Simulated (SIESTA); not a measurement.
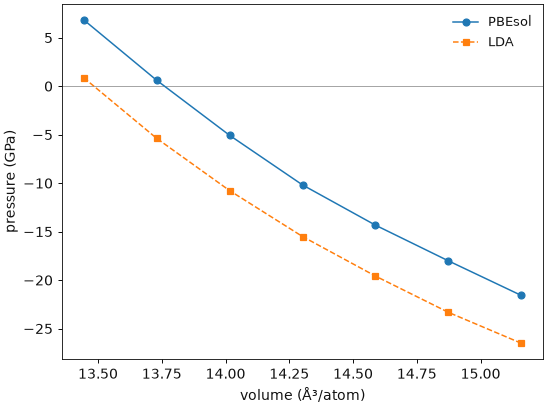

Figure. Pressure against volume, with one curve for each functional, for Rh (space group P6_3/mmc).

The fitted equilibrium volumes, smallest first, are LDA 13.479, PBEsol 13.756 Å³/atom. The fitted bulk moduli, smallest first, are PBEsol 287.5, LDA 303.6 GPa. For PBEsol, the pressure falls from 6.85 GPa at volume 13.44 Å³/atom to −21.58 GPa at 15.16 Å³/atom, and changes sign near 13.76 Å³/atom. For LDA, the pressure falls from 0.88 GPa at volume 13.44 Å³/atom to −26.51 GPa at 15.16 Å³/atom, and changes sign near 13.48 Å³/atom.

Method: DFT in numerical atomic orbitals with pseudopotentials, no spin polarisation; energies at scaled volumes of the given cell, shape and fractions fixed, counted from the fit's minimum, third-order Birch-Murnaghan fit (SIESTA 5.4.2). All runs: no spin polarisation.

- k mesh: 11×11×6
- occupations: Fermi–Dirac
- smearing width: 0.05 eV
- potentials: PseudoDojo 0.4 standard, converted to PSML, two zetas on semicore shells

Limits of the calculation: the fit and the printed pressures may not fully agree, or the minimum may lie near the end of the range (LDA); mulliken charges mean little with such far-reaching orbitals; the atomic fractions, and in a volume scan the shape, are frozen while scaling, which makes layered, chain and framework solids too stiff.

Wall time of the runs with 2 atoms in the input: LDA single point (7 runs), 31 to 43 s each; PBEsol single point (7 runs), 79 s to 2.4 min each; LDA equation of state, 4.3 min; PBEsol equation of state, 13 min. They ran on one thread of AMD EPYC 9R45 (Zen 5) or Intel Xeon Platinum 8488C (Sapphire Rapids). Each time covers all that its run computed. The hosts were shared, so the times are rough.
